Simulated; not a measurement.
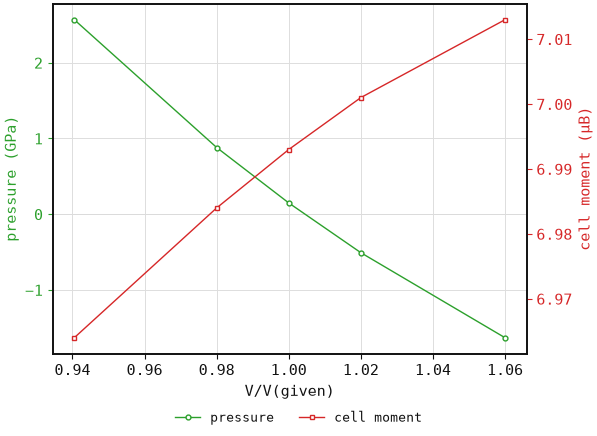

The picture above shows the pressure and cell moment against V/V(given) for EuZn, space group Pm-3m (No. 221).

Cell as given: a = 3.741 Å, b = 3.741 Å, c = 3.741 Å, α = 90.00°, β = 90.00°, γ = 90.00°; 2 atoms.

Computed with an electronic-structure code: periodic Kohn-Sham DFT of a crystal at fixed atoms, scaled to the stated factor times the given cell; pressure positive in compression. Level: PBE, collinear spin. The state reached is ferromagnetic.

- method: frozen-core PAW
- relativity: scalar
- k mesh: 10×10×10
- occupations: Fermi–Dirac
- smearing width: 0.03 eV
- wave cutoff: 420 eV
- PAW set: soft_2

V(given) is 26.18 Å³/atom.

> Read off the course of the pressure.

It falls from 2.569 GPa at V/V(given) 0.941 to −1.631 GPa at 1.060, and changes sign near 1.005.

> How does the cell moment vary with V/V(given)?

It rises from 6.964 μB at V/V(given) 0.941 to 7.013 μB at 1.060.

> What does the calculation give for the volume at zero pressure from a fit of the pressures?

26.3 Å³/atom.

> What does the calculation give for the bulk modulus from that fit?

34.2 GPa.

Caveats: no spin-orbit coupling on heavy atoms; open f shell, the state may not be the lowest.

Run times: 5 timed runs behind this (inputs of 2 atoms) needed 7.8 to 17 s of wall time each (median 8.3 s), on one thread (processor not recorded). The program was a development build.
